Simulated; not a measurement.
# What a change does: geometry relaxation on TiO2

System: TiO2 (12 atoms in the cell).
Method of the first run: DFT, r2SCAN, plane waves, PAW, no spin polarisation.

The structure derives from a Materials Project entry. The geometry comes from this level: PBE. Text and figures count atoms from 1; the logs count them from 0 in places.

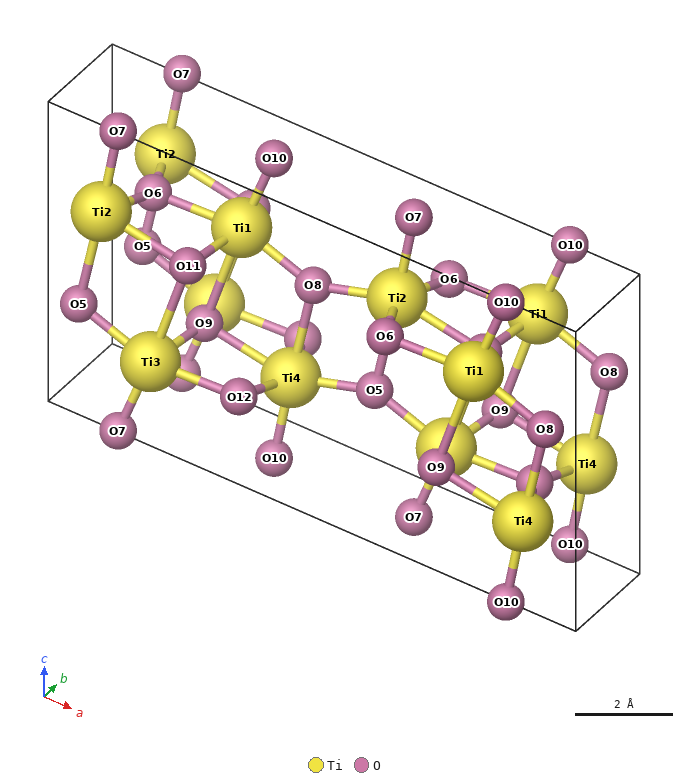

**Figure 1.** The starting structure (ball-and-stick view of the cell 2 times as large as that of the calculation, set on its symmetry axes, seen slightly off an axis; atoms are numbered from 1 in the order of the input). An atom can appear more than once, as a periodic image.

### Input file, the first run
```yaml
crystal:
  lattice:
    - [6.1347014191, -1.8776916389, -0.006389196]
    - [6.1347014191, 1.8776916389, -0.006389196]
    - [-1.9289823703, 0.0, 6.337818282]
  atoms:
    - { symbol: Ti, position: [0.8060890164, 0.8060890164, 0.7189154022] }
    - { symbol: Ti, position: [0.1006032954, 0.1006032954, 0.7101743473] }
    - { symbol: Ti, position: [0.1939109836, 0.1939109836, 0.2810845978] }
    - { symbol: Ti, position: [0.8993967046, 0.8993967046, 0.2898256527] }
    - { symbol: O, position: [0.058055304, 0.058055304, 0.3696777791] }
    - { symbol: O, position: [0.6386778118, 0.6386778118, 0.706764161] }
    - { symbol: O, position: [0.1325561887, 0.1325561887, 0.0033746133] }
    - { symbol: O, position: [0.941944696, 0.941944696, 0.6303222209] }
    - { symbol: O, position: [0.7355838448, 0.7355838448, 0.3452498404] }
    - { symbol: O, position: [0.8674438113, 0.8674438113, 0.9966253867] }
    - { symbol: O, position: [0.2644161552, 0.2644161552, 0.6547501596] }
    - { symbol: O, position: [0.3613221882, 0.3613221882, 0.293235839] }
kpoints:
  mp_grid: { grid: [6, 6, 4] }
hamiltonian:
  xc: r2scan
scf:
  occupations: { method: fermi_dirac, width: 0.02 }
relax:
  f_tol: 0.005
  cell: {}
output:
  write_density: true
  write_potential: true
  elf: true
  volumetric_format: npy
```

Hardware: 1 × NVIDIA H100 80GB HBM3, 2 threads of AMD EPYC (Zen 3), 264 GiB of memory available, shared host.

### Output, shortened to warnings, some set-up lines, iterations and results (the first run)
```
Basis set: ecut = 500 eV, 3693 PW (Γ), exchange–correlation on 192×192×200 points (64 copies of the dense FFT grid, shifted against one another)
Symmetry: 4 space group operations
k-points: 47 of 144
Initial density: superposition of atomic densities (neutral atoms: chi_scale 0, normalization atom), corrected by the library's trained network
[...]
SCF iter   1: F=—  HF=-14585.200321 eV  |F-HF|=—  |Δ(HF+E_count)|=         —  Δρ=2.40e-2  dr2=9.76e-1  dr2_τ=7.34e-1  ethr=1.77e-3  ⟨swp⟩=5.0  Hψ=10295  notcnv=0
SCF iter   2: F=—  HF=-14585.276335 eV  |F-HF|=—  |Δ(HF+E_count)|=   7.60e-2  Δρ=1.23e-2  dr2=1.25e-1  dr2_τ=5.67e-2  ethr=1.02e-3  ⟨swp⟩=3.0  Hψ=5757  notcnv=0  defer=306
SCF iter   3: F=—  HF=-14585.259868 eV  |F-HF|=—  |Δ(HF+E_count)|=   1.65e-2  Δρ=3.87e-3  dr2=1.26e-2  dr2_τ=1.18e-3  ethr=1.30e-4  ⟨swp⟩=2.1  Hψ=4008  notcnv=0  defer=306
SCF iter   4: F=—  HF=-14585.260264 eV  |F-HF|=—  |Δ(HF+E_count)|=   3.96e-4  Δρ=1.33e-3  dr2=1.88e-3  dr2_τ=3.51e-4  ethr=1.32e-5  ⟨swp⟩=2.0  Hψ=3900  notcnv=0  defer=306
SCF iter   5: F=—  HF=-14585.260633 eV  |F-HF|=—  |Δ(HF+E_count)|=   3.69e-4  Δρ=4.14e-4  dr2=2.04e-4  dr2_τ=4.05e-5  ethr=1.96e-6  ⟨swp⟩=2.0  Hψ=3997  notcnv=0  defer=306
[... 67 lines ...]
SCF iter   4: F=—  HF=-14585.307464 eV  |F-HF|=—  |Δ(HF+E_count)|=   4.25e-9  Δρ=1.28e-6  dr2=1.56e-9  dr2_τ=3.96e-10  ethr=4.36e-11  ⟨swp⟩=2.0  Hψ=3896  notcnv=0
SCF iter   5: F=—  HF=-14585.307464 eV  |F-HF|=—  |Δ(HF+E_count)|=  4.13e-10  Δρ=3.61e-7  dr2=1.28e-10  dr2_τ=2.19e-11  ethr=1.62e-12  ⟨swp⟩=2.0  Hψ=4068  notcnv=0
SCF iter   6: F=-14585.307464 eV  HF=-14585.307464 eV  |F-HF|=7.28e-12  |Δ(HF+E_count)|=  9.64e-11  Δρ=1.86e-7  dr2=5.89e-11  dr2_τ=5.71e-12  ethr=1.00e-12  ⟨swp⟩=6.6  …
SCF 8 converged in 6 iterations: F = -14585.307464 eV  dr2 = 5.89e-11
relax step   8: F+E_penalty+E_count = -14585.30746392 eV  Δ(F+E_penalty+E_count) = +2.176e-3 eV  max|allowed force component| = 1.593e-3 eV/Å  Δτ_max = 0.0000 Å  P = +0.012 …
basis re-selected at this cell: Δ(F+E_penalty+E_count) = +2.176e-3 eV, ΔP = +0.011 GPa vs the last step (what re-selecting the basis moved, of the pressure what is left beyond the Pulay correction that the steps carried, after the strain that the cell walked since its last selection, with what the …
SCF converged after 6 iterations
Free energy (F): -14585.307464 eV
Harris-Foulkes:  -14585.307464 eV  (|F-HF|=7.28e-12)
Internal energy: -14585.307464 eV  (E = F + TS)
E sigma→0 (E₀):  -14585.307464 eV
Fermi energy:    7.741657 eV
--- Per-component energies (eV) ---
  E_band       = -1066.769020
  E_kinetic    = 2503.284183
  E_local      = -7890.026310  (includes V_loc(G=0)·N_el)
  E_nonlocal   = 385.579399
  E_hartree    = 3113.378666
  E_xc         = -964.603308
  E_vxc        = -1385.881175  (∫ρ·V_xc dr)
  E_paw        = -5496.360853  (= ΣΔE_a)
  E_vpaw       = -998.530874  (= ΣTr[D̂ρ^β])
  E_aug_tail   = 0.008468  (compensation charges beyond the density's cutoff)
  E_vtau       = 92.040011  (kinetic-family band-sum trace: ∫τ·v_τ [+ j·A + Jᵃ·Aᵃ] dr)
  E_ewald      = -6235.298352
  E_core_change = -1.269356  (= ΣΔE_core)
  E_smearing   = -0.000000  (= −TS)
  E_closure    = -0.000000  (closes the sum)
  Σ components = -14585.307464   (vs F -14585.307464, Δ=0.00e0)
--- Forces (eV/Å), atoms counted from 1 ---
  atom   1  Ti    -0.00009395     0.00000000    -0.00004911
  atom   2  Ti    -0.00001784    -0.00000000    -0.00137312
  atom   3  Ti     0.00009395    -0.00000000     0.00004911
  atom   4  Ti     0.00001784     0.00000000     0.00137312
  atom   5  O      0.00088919    -0.00000000    -0.00006968
  atom   6  O      0.00041179     0.00000000     0.00004363
  atom   7  O      0.00020743     0.00000000     0.00159299
  atom   8  O     -0.00088919     0.00000000     0.00006968
  atom   9  O     -0.00008032     0.00000000    -0.00030598
  atom  10  O     -0.00020743     0.00000000    -0.00159299
  atom  11  O      0.00008032    -0.00000000     0.00030598
  atom  12  O     -0.00041179    -0.00000000    -0.00004363
  max |Σ_I F_I| component: 6.78e-20 eV/Å
--- Stress (GPa, compression-positive) ---
[...]
```

The input of the second run differs as follows (lines with − go, lines with + come):
```diff
-  xc: r2scan
+  xc: pbesol
```

How does the second run compare with the first run?

The total energies belong to different methods, so their difference says nothing on which is more stable or more accurate. The gap on the mesh goes from 3.21 to 2.82 eV. The volume per atom goes from 11.89 to 11.81 Å³. The functional changes from r2SCAN to PBEsol. The SCF takes 79 iterations over all geometry steps against 61. The default cutoff goes from 500 to 420 eV with the change. On the same kind of shared host the second run took about 1.6 times as long.

### Output, shortened to warnings, some set-up lines, iterations and results (the second run)
```
Basis set: ecut = 420 eV, 2851 PW (Γ), exchange–correlation on 90×90×90 points (8 copies of the dense FFT grid, shifted against one another)
Symmetry: 4 space group operations
k-points: 47 of 144
Initial density: superposition of atomic densities (neutral atoms: chi_scale 0, normalization atom), corrected by the library's trained network
[...]
SCF iter   1: F=—  HF=-14399.462368 eV  |F-HF|=—  |Δ(HF+E_count)|=         —  Δρ=1.91e-2  dr2=4.68e-1  ethr=1.77e-3  ⟨swp⟩=5.0  Hψ=10589  notcnv=0
SCF iter   2: F=—  HF=-14399.393393 eV  |F-HF|=—  |Δ(HF+E_count)|=   6.90e-2  Δρ=1.01e-2  dr2=1.31e-1  ethr=4.87e-4  ⟨swp⟩=2.1  Hψ=4842  notcnv=0  defer=306
SCF iter   3: F=—  HF=-14399.370584 eV  |F-HF|=—  |Δ(HF+E_count)|=   2.28e-2  Δρ=2.65e-3  dr2=7.59e-3  ethr=1.36e-4  ⟨swp⟩=2.1  Hψ=3905  notcnv=0  defer=306
SCF iter   4: F=—  HF=-14399.369489 eV  |F-HF|=—  |Δ(HF+E_count)|=   1.10e-3  Δρ=7.49e-4  dr2=6.94e-4  ethr=7.90e-6  ⟨swp⟩=2.1  Hψ=4750  notcnv=0  defer=306
SCF iter   5: F=—  HF=-14399.368860 eV  |F-HF|=—  |Δ(HF+E_count)|=   6.29e-4  Δρ=3.75e-4  dr2=2.69e-4  ethr=7.22e-7  ⟨swp⟩=2.0  Hψ=3934  notcnv=0  defer=306
[... 89 lines ...]
SCF iter   5: F=—  HF=-14399.450055 eV  |F-HF|=—  |Δ(HF+E_count)|=   9.01e-9  Δρ=1.61e-6  dr2=2.54e-9  ethr=5.46e-12  ⟨swp⟩=2.0  Hψ=3977  notcnv=0
SCF iter   6: F=—  HF=-14399.450055 eV  |F-HF|=—  |Δ(HF+E_count)|=   1.79e-9  Δρ=1.08e-6  dr2=1.08e-9  ethr=2.64e-12  ⟨swp⟩=2.0  Hψ=3930  notcnv=0
SCF iter   7: F=-14399.450055 eV  HF=-14399.450055 eV  |F-HF|=1.64e-11  |Δ(HF+E_count)|=  9.51e-10  Δρ=1.72e-7  dr2=6.62e-11  ethr=1.00e-12  ⟨swp⟩=5.1  Hψ=15723  notcnv=0
SCF 10 converged in 7 iterations: F = -14399.450055 eV  dr2 = 6.62e-11
relax step  10: F+E_penalty+E_count = -14399.45005528 eV  Δ(F+E_penalty+E_count) = +5.024e-4 eV  max|allowed force component| = 2.130e-3 eV/Å  Δτ_max = 0.0000 Å  P = -0.008 …
basis re-selected at this cell: Δ(F+E_penalty+E_count) = +5.024e-4 eV, ΔP = -0.005 GPa vs the last step (what re-selecting the basis moved, of the pressure what is left beyond the Pulay correction that the steps carried, after the strain that the cell walked since its last selection, with what the …
SCF converged after 7 iterations
Free energy (F): -14399.450055 eV
Harris-Foulkes:  -14399.450055 eV  (|F-HF|=1.64e-11)
Internal energy: -14399.450055 eV  (E = F + TS)
E sigma→0 (E₀):  -14399.450055 eV
Fermi energy:    7.878916 eV
--- Per-component energies (eV) ---
  E_band       = -963.346151
  E_kinetic    = 2489.940389
  E_local      = -7901.092600  (includes V_loc(G=0)·N_el)
  E_nonlocal   = 402.224976
  E_hartree    = 3118.166432
  E_xc         = -973.155981
  E_vxc        = -1238.579680  (∫ρ·V_xc dr)
  E_paw        = -5299.089666  (= ΣΔE_a)
  E_vpaw       = -952.192072  (= ΣTr[D̂ρ^β])
  E_aug_tail   = 0.020046  (compensation charges beyond the density's cutoff)
  E_ewald      = -6237.303491
  E_core_change = 0.839841  (= ΣΔE_core)
  E_smearing   = -0.000000  (= −TS)
  E_closure    = -0.000000  (closes the sum)
  Σ components = -14399.450055   (vs F -14399.450055, Δ=0.00e0)
--- Forces (eV/Å), atoms counted from 1 ---
  atom   1  Ti     0.00206803     0.00000000    -0.00030310
  atom   2  Ti    -0.00212466    -0.00000000    -0.00154500
  atom   3  Ti    -0.00206803    -0.00000000     0.00030310
  atom   4  Ti     0.00212466     0.00000000     0.00154500
  atom   5  O     -0.00027890    -0.00000000     0.00024395
  atom   6  O      0.00179585     0.00000000     0.00068973
  atom   7  O      0.00212978     0.00000000    -0.00010324
  atom   8  O      0.00027890     0.00000000    -0.00024395
  atom   9  O      0.00083784     0.00000000    -0.00042111
  atom  10  O     -0.00212978    -0.00000000     0.00010324
  atom  11  O     -0.00083784    -0.00000000     0.00042111
  atom  12  O     -0.00179585    -0.00000000    -0.00068973
  max |Σ_I F_I| component: 2.17e-19 eV/Å
--- Stress (GPa, compression-positive) ---
       -0.013338       0.000000       0.003087
        0.000000      -0.010008      -0.000000
        0.003087      -0.000000      -0.001505
  P = ⅓ Tr σ = -0.0083 GPa (-0.083 kbar)
--- Relaxed structure (8 steps of the walk, 7 accepted, 2 SCFs on fresh bases) ---
[...]
```

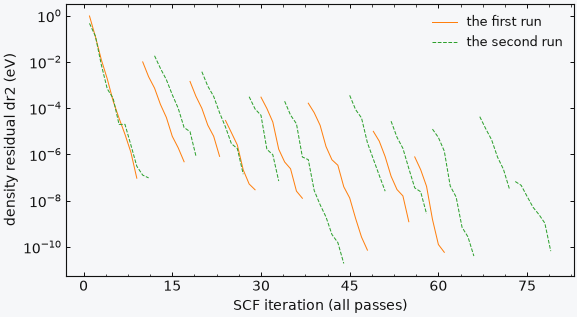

**Figure 2.** Convergence of the two runs: density residual dr2 against the SCF iteration. A break in a curve parts two SCF passes. The first run takes 61 iterations in all, and the second run takes 79.

### The two runs side by side

| quantity | the first run | the second run |
| --- | --- | --- |
| outcome | converged | converged |
| free energy per atom (eV) | −1215.4423 | −1199.9542 |
| gap on the mesh (eV) | 3.21 | 2.82 |
| pressure (GPa) | 0.01 | −0.01 |
| volume per atom (Å³) | 11.89 | 11.81 |
| largest force (eV/Å) | 0.002 | 0.003 |
| SCF iterations | 61 | 79 |
| irreducible k-points | 47 | 47 |
| wall time (shared host) | 16 s | 26 s |
